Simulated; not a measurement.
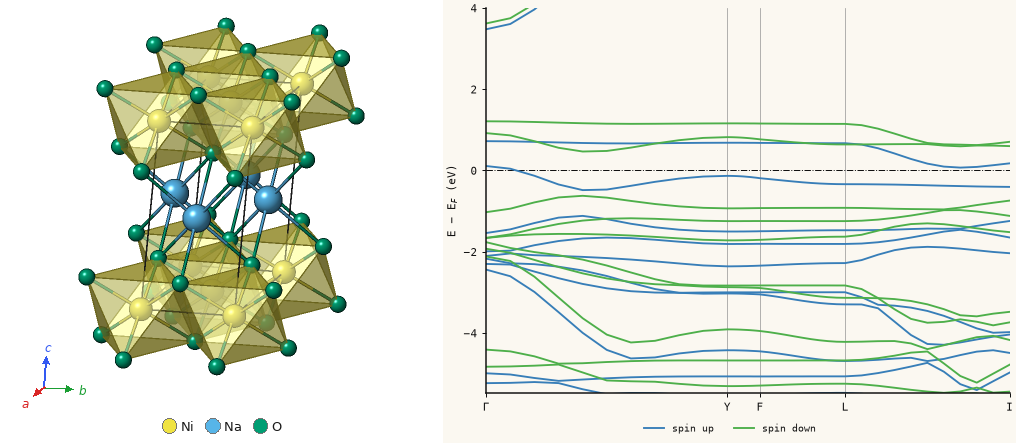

Band structure, beside the structure. Energies are counted from the Fermi level.

The input:

```yaml
crystal:
  lattice:
    - [2.665, -1.43, 0.0]
    - [2.665, 1.43, 0.0]
    - [-1.9576592612, 0.0, 5.2359975379]
  atoms:
    - { symbol: Ni, position: [0.0, 0.0, 0.0], spin: 1.0 }
    - { symbol: Na, position: [0.5, 0.5, 0.5] }
    - { symbol: O, position: [0.722, 0.722, 0.205] }
    - { symbol: O, position: [0.278, 0.278, 0.795] }
kpoints:
  mp_grid: { grid: [11, 11, 5] }
  band_path:
    path:
      - [0.0, 0.0, 0.0]
      - [-0.5, -0.5, 0.0]
      - [-0.5252543917, -0.5252543917, 0.1512607367]
      - [-0.5, -0.5, 0.5]
      - [-0.6953525793, -0.3046474207, 0.5]
    npoints: 10
scf:
  occupations: { method: fermi_dirac, width: 0.05 }
hamiltonian:
  xc: lda
  pseudopotentials: { kind: all_electron, lapw: { basis_error: 0.002 } }
magnetization:
  spin_polarized: true
output:
  forces: true
  stress: true
  eigenvalues: true
```

System: NaNiO2, space group C2/m, 4 atoms in the primitive cell.

Computed with an electronic-structure code: LDA, all-electron LAPW, collinear spin, ferromagnetic start, no spin-orbit coupling, 11×11×5 k mesh, Fermi-Dirac smearing of 0.05 eV.

What kind of electronic state is this?

Answer. A half-metal: spin-up bands cross the Fermi level, while the spin-down bands leave a gap of 1.09 eV along the path around it. The cell's moment is 1.0 μB, a whole number as a half-metal requires.

Which levels at F lie nearest to the Fermi level?

Answer. At F the nearest levels lie 0.19 eV below and 0.68 eV above the Fermi level.

The run ends ferromagnetic, with 1.00 μB a cell. A cell with one magnetic atom can't hold antiferromagnetic order, which such compounds often take. Semilocal functionals often make such compounds metallic where correlation or magnetic order opens a gap, which also shifts bond lengths. Forces of over 1 eV/Å show positions far from the minimum, so gaps and moduli don't describe the material at rest. The cell is at −13 GPa in this functional. Bands are joined in order of energy, so crossings between the computed points show as kinks or gaps. In reduced coordinates of the cell that was run, Y is (−0.5, −0.5, 0), F is (−0.525, −0.525, 0.151), L is (−0.5, −0.5, 0.5) and I is (−0.695, −0.305, 0.5).

Run time: the LDA band structure behind this (4 atoms in its input) took 48 s on 4 threads of Arm Neoverse V2, with a peak memory of 1.4 GiB. Command: `dft run input.yaml --threads 4 --pin off --max-ram 12288MiB --backend cpu --events-out ev --progress --plain --runs-dir out`. The host was shared, so the time is rough. The program was a development build.
